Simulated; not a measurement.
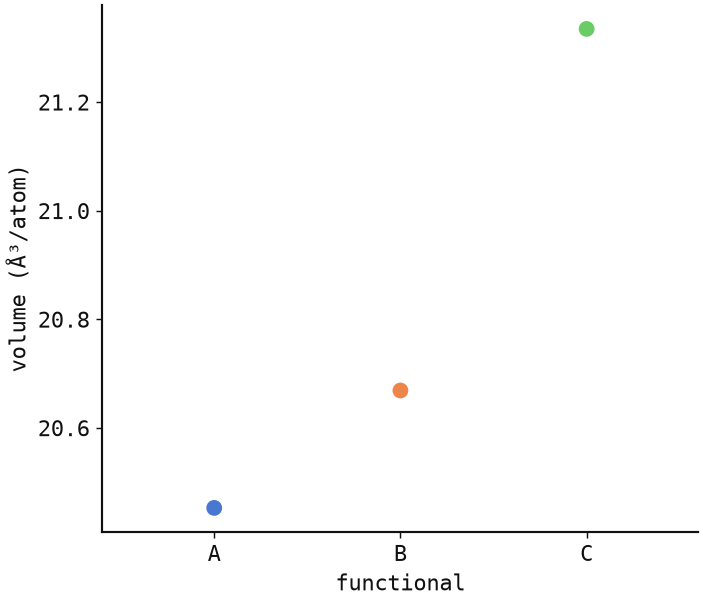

Plotted: volume by functional for Sc₂Al, space group P6_3/mmc (No. 194). The labels are replaced by letters. In alphabetical order the cases are: PBE; PBE+D3(BJ); PBEsol.

The cell holds 6 atoms.

How it was computed, with an electronic-structure code: volume and cell lengths of one structure relaxed by several density functionals; plane waves with PAW datasets, Γ-centred k mesh. All runs: no spin polarisation.

- occupations: Gaussian
- smearing width: 0.1 eV

The space group named is that of the starting cell.

Which letter stands for which functional?

Answer. A: PBE+D3(BJ) (20.5 Å³/atom); B: PBEsol (20.7 Å³/atom); C: PBE (21.3 Å³/atom).

Cost: 3 of the runs behind this (inputs of 6 atoms) took 40 to 51 s of wall time each, on one thread of Intel Xeon 6975P-C (Granite Rapids). The hosts were shared, and the program was a development build.
